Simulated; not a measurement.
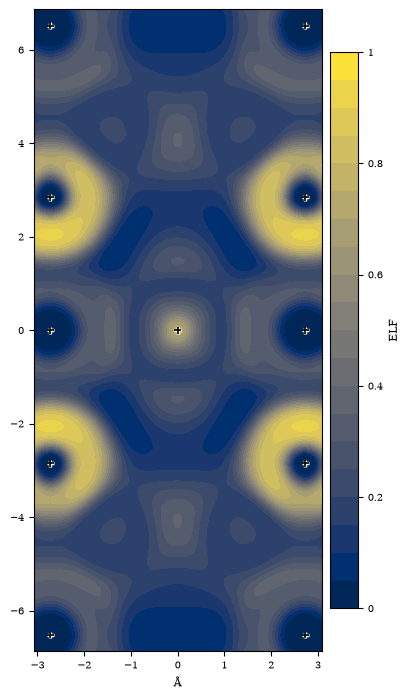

The ELF on a plane through atoms (crosses mark nuclei in the plane).

All numbers below come from an electronic-structure code, DFT PBE+D3(BJ), scalar-relativistic, plane waves, PAW.

Candidates:
A. Ni$_{3}$Sn$_{2}$S$_{2}$, a = 5.46 Å, b = 5.46 Å, c = 13.04 Å, α = 90.00°, β = 90.00°, γ = 120.00°. Space group R-3m; computed without spin polarisation.
B. Te$_{2}$Pt, a = 4.05 Å, b = 4.05 Å, c = 5.09 Å, α = 90.00°, β = 90.00°, γ = 120.00°. Space group P-3m1.

Which candidate gave the map?

Candidate A: Ni$_{3}$Sn$_{2}$S$_{2}$ on the (010) plane of the conventional cell, which holds Ni, Sn and S. Sn–S (2.84 Å): the ELF peaks at about 0.90 in the valence shell of S, 0.8 Å from its nucleus, and drops to about 0.20 between the two atoms.

Time and hardware: of two timed runs behind this, the shorter needed 82 s of wall time and the longer 4.9 min, on 1 to 2 threads of AMD EPYC 7R43 (Zen 3) or Intel Xeon at 2.5 GHz (Skylake/Cascade Lake). Shared hosts; development build.
